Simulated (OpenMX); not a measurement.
# Energy of SiO2 along an even scaling of the cell

System: SiO2 (Ama2, 12 atoms in the cell).
Method: Kohn-Sham DFT of a periodic cell, PBE, OpenMX 2013 PBE set, no spin polarisation (OpenMX 3.8.5).

The 7 runs differ only in the geometry, by an even scaling of the cell at fixed fractional positions. The structure derives from a Materials Project entry.

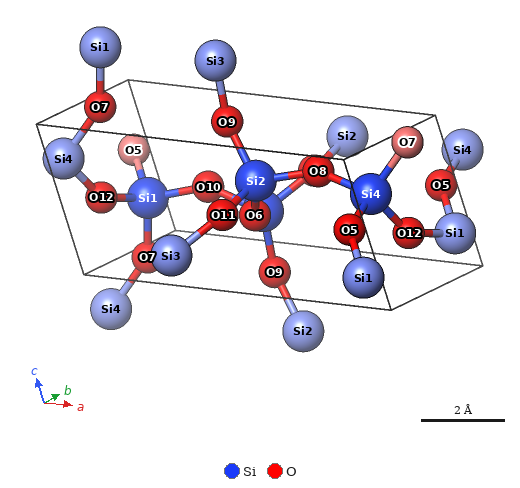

Figure 1. The structure of run 4 (ball-and-stick view of the cell of the calculation, seen slightly off an axis; neighbours outside the cell are drawn fainter; atoms are numbered from 1 in the order of the input).

## Input of run 4
```
System.CurrrentDirectory             ./
System.Name                          SiO2
DATA.PATH                            ./DFT_DATA13
level.of.stdout                      1
level.of.fileout                     0
Species.Number                       2
<Definition.of.Atomic.Species
  Si  Si7.0-s2p1d1           Si_PBE13
  O   O6.0-s2p2              O_PBE13
Definition.of.Atomic.Species>

Atoms.Number                         12
Atoms.SpeciesAndCoordinates.Unit     FRAC
<Atoms.SpeciesAndCoordinates
    1  Si    0.0626709400    0.6597634300    0.3313265200   2.000  2.000
    2  Si    0.5626709400    0.3313265200    0.6597634300   2.000  2.000
    3  Si    0.4373290600    0.6597634300    0.3313265200   2.000  2.000
    4  Si    0.9373290600    0.3313265200    0.6597634300   2.000  2.000
    5  O     0.9566802700    0.9680721200    0.5346744700   3.000  3.000
    6  O     0.5000000000    0.3965832200    0.3965832200   3.000  3.000
    7  O     0.0433197300    0.5346744700    0.9680721200   3.000  3.000
    8  O     0.7500000000    0.4263874800    0.7387680100   3.000  3.000
    9  O     0.4566802700    0.5346744700    0.9680721200   3.000  3.000
   10  O     0.2500000000    0.7387680100    0.4263874800   3.000  3.000
   11  O     0.5433197300    0.9680721200    0.5346744700   3.000  3.000
   12  O     0.0000000000    0.3965832200    0.3965832200   3.000  3.000
Atoms.SpeciesAndCoordinates>

Atoms.UnitVectors.Unit               Ang
<Atoms.UnitVectors
     8.2770600300    0.0000000000    0.0000000000
     0.0000000000    4.4043379700    2.4810154021
     0.0000000000   -4.4043379700    2.4810154021
Atoms.UnitVectors>

scf.XcType                           GGA-PBE
scf.SpinPolarization                 off
scf.ElectronicTemperature            580.226
scf.energycutoff                     400.0
scf.maxIter                          100
scf.EigenvalueSolver                 band
scf.Kgrid                            5 7 7
scf.Mixing.Type                      rmm-diisk
scf.Init.Mixing.Weight               0.05
scf.Min.Mixing.Weight                0.001
scf.Max.Mixing.Weight                0.3
scf.Mixing.History                   25
scf.Mixing.StartPulay                8
scf.criterion                        1.0e-8
scf.stress.tensor                    on
MD.Type                              nomd
Band.dispersion                      on
Band.Nkpath                          12
<Band.kpath
   16   0.000000  0.000000  0.000000    0.000000  0.329330  0.329330  G X
    8   0.000000  0.329330  0.329330    0.000000  0.000000  0.500000  X S
    7   0.000000  0.000000  0.500000    0.500000  0.000000  0.500000  S R
    8   0.500000  0.000000  0.500000    0.500000  0.329330  0.329330  R A
   16   0.500000  0.329330  0.329330    0.500000  0.000000  0.000000  A Z
    7   0.500000  0.000000  0.000000    0.000000  0.000000  0.000000  Z G
   14   0.000000  0.000000  0.000000    0.000000 -0.500000  0.500000  G Y
    8   0.000000 -0.500000  0.500000    0.000000 -0.329330  0.670670  Y X1
    7   0.000000 -0.329330  0.670670    0.500000 -0.329330  0.670670  X1 A1
    8   0.500000 -0.329330  0.670670    0.500000 -0.500000  0.500000  A1 T
    7   0.500000 -0.500000  0.500000    0.000000 -0.500000  0.500000  T Y
   14   0.500000  0.000000  0.000000    0.500000 -0.500000  0.500000  Z T
Band.kpath>
```

Command:
```bash
openmx SiO2.dat -nt 1 > SiO2.std
```

Run 6 has the same physical settings and fractional positions; its lattice vectors (Å) are:
```
   8.385981    0.000000    0.000000
   0.000000    4.462296    2.513664
   0.000000   -4.462296    2.513664
```

## Results, with one run withheld

| run | volume per atom (Å³) | free energy per atom, from the lowest run given (meV) | gap on the mesh (eV) |
| --- | --- | --- | --- |
| 1 | 14.170 | 107.93 | 6.80 |
| 2 | 14.471 | 71.62 | 6.65 |
| 3 | 14.773 | 43.60 | 6.48 |
| 4 | 15.074 | 23.10 | 6.31 |
| 5 | 15.376 | 9.42 | 6.14 |
| 6 | 15.677 | ? | ? |
| 7 | 15.979 | 0.00 | 5.78 |

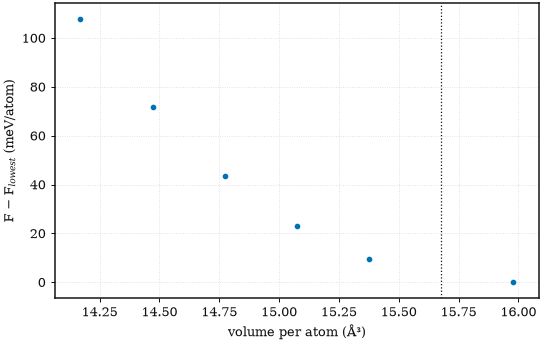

Figure 2. Free energy per atom of the runs given; the dotted line marks run 6.

Fit the runs given and predict run 6.

A cubic polynomial in V^(−2/3) (the Birch–Murnaghan form), fitted to the 6 runs given, misses them by at most 0.03 meV per atom. With x = V^(−2/3) − 0.16475 Å⁻², it reads F = 30.41 + 8912.7 x + 6.5459e+05 x² + 3.7746e+05 x³ (meV per atom). At run 6 it gives 1.92 meV per atom, and the run itself gives 1.91. The fit has its minimum at 15.938 Å³ per atom, where V d²F/dV² gives 144 GPa. Cell shape and fractional positions are held, so this is the stiffness under even scaling; the relaxed bulk modulus wasn't computed. The gap on the mesh goes, without turning, from 6.80 eV in run 1 to 5.78 eV in run 7; run 6 has 5.96 eV. These are gaps of this functional on this mesh, which can miss the band edges; they aren't the measured gap.

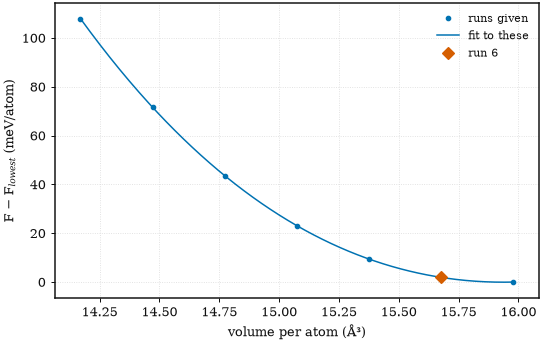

Figure 3. The fit and the withheld run.

## Some lines of the output (run 6)
```
[...]
  Cell_Volume =   1269.538994859256 (Bohr^3)
        Total energy (Hartree) at MD = 1
   kloop=0
   kloop=1
   kloop=122
```

Notes: With a small basis of atomic orbitals these values can differ much from converged plane-wave results.

Wall-clock times with 12 atoms in the input: PBE band structure, 8 min; PBE single point (6 runs), 7.4 to 9.7 min each. They ran on one thread of AMD EPYC 7571. This isn't a like-for-like benchmark. The hosts were shared with other jobs, which can slow a run.
